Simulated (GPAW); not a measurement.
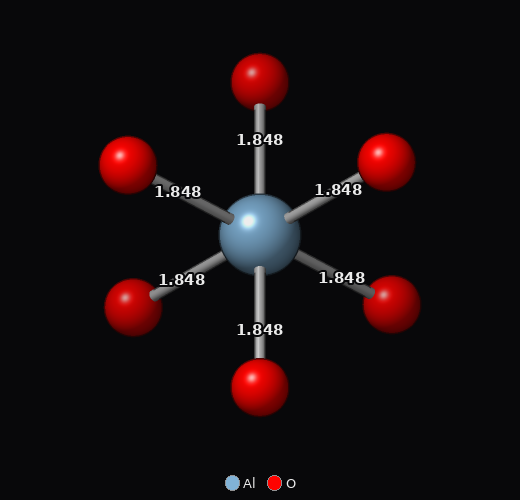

The surroundings of site Al1 (at 0.500, 0.500, 0.500) in ErAlO$_{3}$ (Pm-3m, No. 221), with bond lengths in Å.

Source of the atomic positions: a cell listed in the Materials Project, as set up for an electronic-structure calculation.

```
Er Al O
1.0
     3.69546    0.00000    0.00000
     0.00000    3.69546    0.00000
     0.00000    0.00000    3.69546
Er Al O
1 1 3
Direct
  0.00000 0.00000 0.00000
  0.50000 0.50000 0.50000
  0.00000 0.50000 0.50000
  0.50000 0.00000 0.50000
  0.50000 0.50000 0.00000
```

Bond valence s = exp((R0 − d)/b), R0 fitted to published crystal structures with b = 0.37 Å; R0 in Å: Al3+–O 1.637.

Calculate the bond-valence sum of Al1 from the bonds drawn.

6 × 0.565 = 3.39 v.u., against a formal valence of 3: overbonded (bonds short for this ion) by 0.39.

Further R0 (Å): Er3+–O 1.990.

And over the whole structure?

```csv
site,"x, y, z",formal valence,bond-valence sum,difference
Er1,"0.000, 0.000, 0.000",+3,2.25,-0.75
Al1,"0.500, 0.500, 0.500",+3,3.42,0.42
O1,"0.000, 0.500, 0.500",−2,1.89,-0.11
```

These sums include all anions within 5 Å. The global instability index (root mean square of the differences over all atoms) is 0.39 v.u.: above 0.2, which by the usual rule of thumb marks a strained structure. The cell was not relaxed for this table, and a volume that is off by a few per cent shifts all sums together.

The PBE single point behind this (5 atoms in its input) needed 1.9 min of wall time on one thread of Arm Neoverse V2. The host was shared with other jobs, which can slow a run.
